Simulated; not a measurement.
## Ag: one change and its effect

System: Ag (1 atom in the cell).
Method of the first run: Kohn-Sham DFT of a periodic cell, BLYP with D4, all-electron LAPW, scalar-relativistic, no spin polarisation.

The structure derives from an entry of the Crystallography Open Database. Text and figures count atoms from 1; the logs count them from 0 in places.

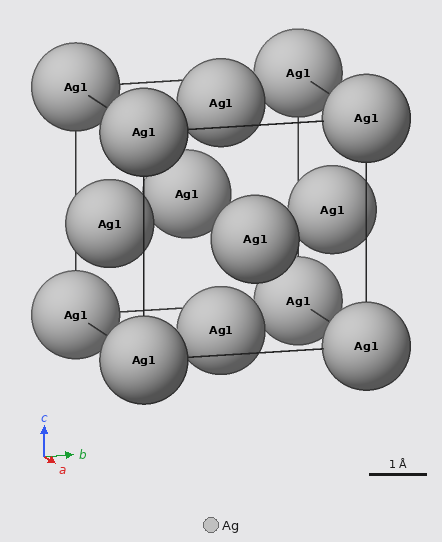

The input geometry (spheres-only view of the cell 4 times as large as that of the calculation, set on its symmetry axes, seen slightly off an axis; atoms are numbered from 1 in the order of the input).

## Input file, the first run
```yaml
crystal:
  lattice:
    - [0.0, 2.04275, 2.04275]
    - [2.04275, 0.0, 2.04275]
    - [2.04275, 2.04275, 0.0]
  atoms:
    - { symbol: Ag, position: [0.0, 0.0, 0.0] }
kpoints:
  mp_grid: { grid: [11, 11, 11] }
scf:
  occupations: { method: fermi_dirac, width: 0.05 }
hamiltonian:
  xc: blyp
  dispersion: d4
  pseudopotentials: { kind: all_electron, lapw: { basis_error: 0.001 } }
output:
  forces: true
  stress: true
relax:
  f_tol: 0.005
  max_steps: 60
  cell: {}
```

Launched with:
```bash
dft run input.yaml --threads 1 --pin off --max-ram 3072MiB --backend cpu --events-out ev --progress --plain --runs-dir out
```

Hardware: 1 thread of Arm Neoverse V2, 24 GiB of memory available, shared host.

## Output, shortened to warnings, some set-up lines, iterations and results (the first run)
```
Basis set: ecut = 257.56482187631354 eV, 169 PW (Γ), exchange–correlation at level 2
Symmetry: 48 space group operations
k-points: 56 of 1331
Initial density: superposition of atomic densities (chi_scale 0.1, normalization cell)
[...]
SCF iter   1: F=—  HF=-144672.704804 eV  |F-HF|=—  |Δ(HF+E_count)|=         —  Δρ=1.78e-2  dr2=3.28e-2  ethr=1.72e-4  ⟨swp⟩=3.1  Hψ=5837  notcnv=0
SCF iter   2: F=—  HF=-144672.566135 eV  |F-HF|=—  |Δ(HF+E_count)|=   1.39e-1  Δρ=2.48e-3  dr2=1.01e-3  ethr=5.32e-6  ⟨swp⟩=2.0  Hψ=3991  notcnv=0
SCF iter   3: F=—  HF=-144672.535352 eV  |F-HF|=—  |Δ(HF+E_count)|=   3.08e-2  Δρ=3.64e-3  dr2=1.65e-3  ethr=5.32e-6  ⟨swp⟩=3.0  Hψ=2543  notcnv=0
SCF iter   4: F=—  HF=-144672.534154 eV  |F-HF|=—  |Δ(HF+E_count)|=   1.20e-3  Δρ=5.75e-4  dr2=4.25e-5  ethr=5.32e-6  ⟨swp⟩=2.5  Hψ=2170  notcnv=0
SCF iter   5: F=—  HF=-144672.534175 eV  |F-HF|=—  |Δ(HF+E_count)|=   2.09e-5  Δρ=4.33e-5  dr2=2.39e-7  ethr=2.24e-7  ⟨swp⟩=3.0  Hψ=2204  notcnv=0
[... 18 lines ...]
relax step   4: F+E_penalty+E_count = -144672.53611953 eV  Δ(F+E_penalty+E_count) = -1.985e-6 eV  max|allowed force component| = 0.000e0 eV/Å  Δτ_max = 0.0000 Å  P = +0.000 …
SCF iter   1: F=—  HF=-144672.536121 eV  |F-HF|=—  |Δ(HF+E_count)|=         —  Δρ=3.63e-6  dr2=1.37e-9  ethr=7.95e-12  ⟨swp⟩=6.5  Hψ=5548  notcnv=0  reapply=20
SCF iter   2: F=-144672.536119 eV  HF=-144672.536119 eV  |F-HF|=4.95e-10  |Δ(HF+E_count)|=   1.93e-6  Δρ=2.71e-6  dr2=7.62e-10  ethr=7.23e-12  ⟨swp⟩=3.0  Hψ=2426  notcnv=0
SCF 5 converged in 2 iterations: F = -144672.536119 eV  dr2 = 7.62e-10
relax step   5: F+E_penalty+E_count = -144672.53611926 eV  Δ(F+E_penalty+E_count) = +2.635e-7 eV  max|allowed force component| = 0.000e0 eV/Å  Δτ_max = 0.0000 Å  P = -0.000 …
basis re-selected at this cell: Δ(F+E_penalty+E_count) = +2.635e-7 eV, ΔP = -0.000 GPa vs the last step (what re-selecting the basis moved, after the strain that the cell walked since its last selection, with what the two solves' SCF thresholds leave and, on support functions, any second-order …
SCF converged after 2 iterations
Free energy (F): -144672.536119 eV
Harris-Foulkes:  -144672.536119 eV  (|F-HF|=4.95e-10)
Internal energy: -144672.532328 eV  (E = F + TS)
E sigma→0 (E₀):  -144672.534224 eV
Entropy (-TS):   -0.003791 eV (-3.791 meV/atom)
Fermi energy:    19.175362 eV
--- Per-component energies (eV) ---
  E_band       = -205.872170
  E_kinetic    = 151274.805930
  E_xc         = -4082.266502
  E_electrostatic = -291863.998633  (all electrons and nuclei)
  E_disp       = -1.073123  (pairwise vdW)
  E_smearing   = -0.003791  (= −TS)
  E_closure    = 0.000000  (closes the sum)
  E_atoms      = -144669.445147  (free atoms, spherical and without spin; not in F)
  Σ components = -144672.536119   (vs F -144672.536119, Δ=0.00e0)
  Basis errors (estimates in eV, not in F): energy 2.1e-4 per atom: plane waves 2.1e-4 (1.1e-4 summed), levels above the bands 3.9e-140, relativity 5.7e-8, radial functions 3.8e-6, core shells 9.6e-7; eigenvalues (radial functions only) 3.7e-6; not estimated: angular momenta, meshes, grids; target …
--- Forces (eV/Å), atoms counted from 1 ---
  atom   1  Ag     0.00000000     0.00000000     0.00000000
  max |Σ_I F_I| component: 3.70e-32 eV/Å
--- Stress (GPa, compression-positive) ---
       -0.000204       0.000000       0.000000
        0.000000      -0.000204       0.000000
        0.000000       0.000000      -0.000204
  P = ⅓ Tr σ = -0.0002 GPa (-0.002 kbar)
--- Relaxed structure (4 steps of the walk, 4 accepted, 1 SCFs on fresh bases) ---
  F+E_penalty+E_count = -144672.53611926 eV   max|allowed force component| = 0.000e0 eV/Å   (the final SCF, on the basis selected at the relaxed cell)
  cell:  # Å, volume = 17.3718 Å³
    - [1.3534581963592886e-34, 2.055598549677853, 2.055598549677853]
    - [2.055598549677853, -1.1146126334098849e-35, 2.055598549677853]
    - [2.055598549677853, 2.055598549677853, -3.184607520559744e-35]
  atoms:
    - { symbol: Ag, position: [0.0, 0.0, 0.0] }
```

The second run used a changed input.

## The two runs side by side

```csv
quantity,the first run,the second run
outcome,converged,converged
free energy per atom (eV),−144672.5361,−144671.5145
"energy per atom, smearing taken to zero (eV)",−144672.5342,−144671.5127
pressure (GPa),0.00,0.00
volume per atom (Å³),17.37,19.29
largest force (eV/Å),0.000,0.000
SCF iterations,18,22
irreducible k-points,56,56
```

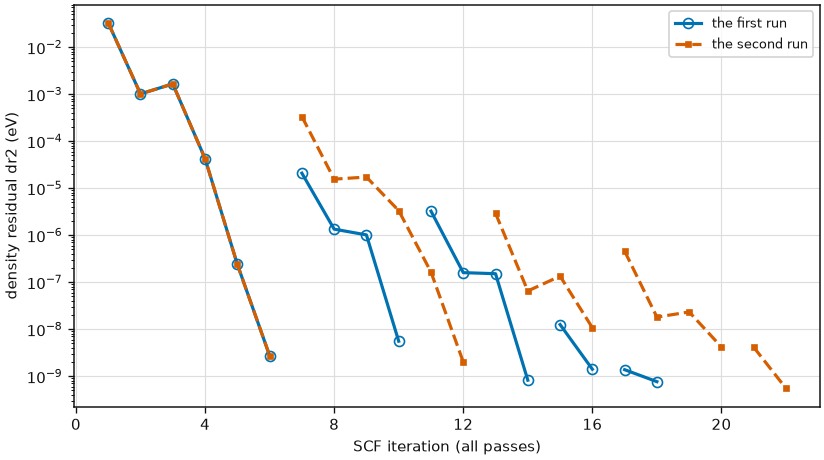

Convergence of the two runs: density residual dr2 against the SCF iteration. A break in a curve parts two SCF passes. The first run takes 18 iterations in all, and the second run takes 22.

Which change of the input explains these differences?

The change (lines with − go, lines with + come):
```diff
-  dispersion: d4
```

The total energies belong to different models, so their difference says nothing on which is more stable or more accurate. The volume per atom goes from 17.37 to 19.29 Å³. The SCF takes 22 iterations over all geometry steps against 18.

## Output, shortened to warnings, some set-up lines, iterations and results (the second run)
```
Basis set: ecut = 257.56482187631354 eV, 169 PW (Γ), exchange–correlation at level 2
Symmetry: 48 space group operations
k-points: 56 of 1331
Initial density: superposition of atomic densities (chi_scale 0.1, normalization cell)
[...]
SCF iter   1: F=—  HF=-144671.611855 eV  |F-HF|=—  |Δ(HF+E_count)|=         —  Δρ=1.78e-2  dr2=3.28e-2  ethr=1.72e-4  ⟨swp⟩=3.1  Hψ=5837  notcnv=0
SCF iter   2: F=—  HF=-144671.473185 eV  |F-HF|=—  |Δ(HF+E_count)|=   1.39e-1  Δρ=2.48e-3  dr2=1.01e-3  ethr=5.32e-6  ⟨swp⟩=2.0  Hψ=3991  notcnv=0
SCF iter   3: F=—  HF=-144671.442402 eV  |F-HF|=—  |Δ(HF+E_count)|=   3.08e-2  Δρ=3.64e-3  dr2=1.65e-3  ethr=5.32e-6  ⟨swp⟩=3.0  Hψ=2543  notcnv=0
SCF iter   4: F=—  HF=-144671.441204 eV  |F-HF|=—  |Δ(HF+E_count)|=   1.20e-3  Δρ=5.75e-4  dr2=4.25e-5  ethr=5.32e-6  ⟨swp⟩=2.5  Hψ=2170  notcnv=0
SCF iter   5: F=—  HF=-144671.441225 eV  |F-HF|=—  |Δ(HF+E_count)|=   2.09e-5  Δρ=4.33e-5  dr2=2.39e-7  ethr=2.24e-7  ⟨swp⟩=3.0  Hψ=2204  notcnv=0
[... 22 lines ...]
relax step   4: F+E_penalty+E_count = -144671.51445175 eV  Δ(F+E_penalty+E_count) = -9.444e-5 eV  max|allowed force component| = 0.000e0 eV/Å  Δτ_max = 0.0000 Å  P = -0.003 …
SCF iter   1: F=—  HF=-144671.514454 eV  |F-HF|=—  |Δ(HF+E_count)|=         —  Δρ=5.95e-6  dr2=4.11e-9  ethr=2.26e-11  ⟨swp⟩=5.9  Hψ=5129  notcnv=0  reapply=13
SCF iter   2: F=-144671.514452 eV  HF=-144671.514452 eV  |F-HF|=1.75e-10  |Δ(HF+E_count)|=   1.98e-6  Δρ=2.20e-6  dr2=5.48e-10  ethr=2.16e-11  ⟨swp⟩=3.0  Hψ=2377  notcnv=0
SCF 5 converged in 2 iterations: F = -144671.514452 eV  dr2 = 5.48e-10
relax step   5: F+E_penalty+E_count = -144671.51445214 eV  Δ(F+E_penalty+E_count) = -3.875e-7 eV  max|allowed force component| = 0.000e0 eV/Å  Δτ_max = 0.0000 Å  P = -0.003 …
basis re-selected at this cell: Δ(F+E_penalty+E_count) = -3.875e-7 eV, ΔP = +0.000 GPa vs the last step (what re-selecting the basis moved, after the strain that the cell walked since its last selection, with what the two solves' SCF thresholds leave and, on support functions, any second-order …
SCF converged after 2 iterations
Free energy (F): -144671.514452 eV
Harris-Foulkes:  -144671.514452 eV  (|F-HF|=1.75e-10)
Internal energy: -144671.510854 eV  (E = F + TS)
E sigma→0 (E₀):  -144671.512653 eV
Entropy (-TS):   -0.003598 eV (-3.598 meV/atom)
Fermi energy:    16.788875 eV
--- Per-component energies (eV) ---
  E_band       = -245.603773
  E_kinetic    = 151271.659817
  E_xc         = -4081.686139
  E_electrostatic = -291861.484532  (all electrons and nuclei)
  E_smearing   = -0.003598  (= −TS)
  E_closure    = 0.000000  (closes the sum)
  E_atoms      = -144669.445147  (free atoms, spherical and without spin; not in F)
  Σ components = -144671.514452   (vs F -144671.514452, Δ=0.00e0)
  Basis errors (estimates in eV, not in F): energy 2.0e-4 per atom: plane waves 1.9e-4 (1.0e-4 summed), levels above the bands 4.5e-134, relativity 5.3e-8, radial functions 3.2e-6, core shells 3.6e-7; eigenvalues (radial functions only) 3.4e-6; not estimated: angular momenta, meshes, grids; target …
--- Forces (eV/Å), atoms counted from 1 ---
  atom   1  Ag     0.00000000     0.00000000    -0.00000000
  max |Σ_I F_I| component: 3.39e-32 eV/Å
--- Stress (GPa, compression-positive) ---
       -0.003013       0.000000       0.000000
        0.000000      -0.003013      -0.000000
        0.000000      -0.000000      -0.003013
  P = ⅓ Tr σ = -0.0030 GPa (-0.030 kbar)
--- Relaxed structure (4 steps of the walk, 4 accepted, 1 SCFs on fresh bases) ---
  F+E_penalty+E_count = -144671.51445214 eV   max|allowed force component| = 0.000e0 eV/Å   (the final SCF, on the basis selected at the relaxed cell)
  cell:  # Å, volume = 19.2901 Å³
    - [-1.6241498345188999e-34, 2.1286353080418587, 2.1286353080418587]
    - [2.1286353080418587, 2.515839940275628e-34, 2.1286353080418587]
    - [2.1286353080418587, 2.1286353080418587, 1.082766556990313e-34]
  atoms:
    - { symbol: Ag, position: [0.0, 0.0, 0.0] }
```

Wall times: BLYP+D4 cell relaxation, 11 s on one thread of Arm Neoverse V2; BLYP cell relaxation, 15 s on one thread of Arm Neoverse V1. Each time covers all that its run computed. The machines were shared, and the program was a development build.
